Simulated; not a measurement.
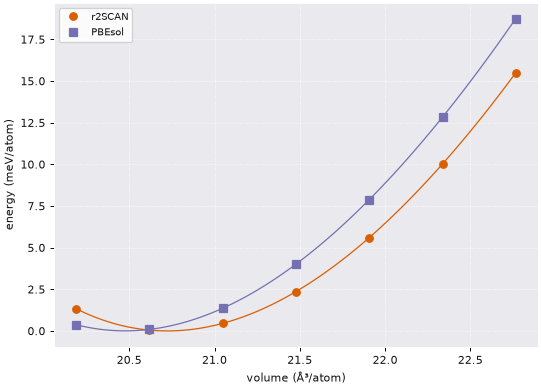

The picture above shows the energy against volume, with one curve for each functional, for NaCl (space group Pm-3m).

How it was computed, with an electronic-structure code: plane-wave DFT, no spin polarisation; energies at scaled volumes of the given cell, shape and fractions fixed, counted from the fit's minimum, third-order Birch-Murnaghan fit. All runs: no spin polarisation.

k mesh 8×8×8; occupations Fermi–Dirac; smearing width 0.05 eV; potentials built-in PAW.

Settings that differ: r2SCAN: density cutoff 2000 eV, wave cutoff 500 eV; PBEsol: density cutoff 1680 eV, wave cutoff 420 eV.

The numbers behind the figure:

r2SCAN:
| volume (Å³/atom) | energy (meV/atom) |
| --- | --- |
| 20.19 | 1.33 |
| 20.62 | 0.05 |
| 21.05 | 0.46 |
| 21.48 | 2.36 |
| 21.91 | 5.60 |
| 22.34 | 10.01 |
| 22.77 | 15.48 |

PBEsol:
| volume (Å³/atom) | energy (meV/atom) |
| --- | --- |
| 20.19 | 0.37 |
| 20.62 | 0.09 |
| 21.05 | 1.36 |
| 21.48 | 4.01 |
| 21.91 | 7.88 |
| 22.34 | 12.83 |
| 22.77 | 18.74 |

Timing: 16 timed runs behind this (inputs of 2 atoms) took 0.65 to 13 s of wall time each (median 1.7 s), on 2 threads of Arm Neoverse V1. The hosts were shared, so the times are rough. The program was a development build.
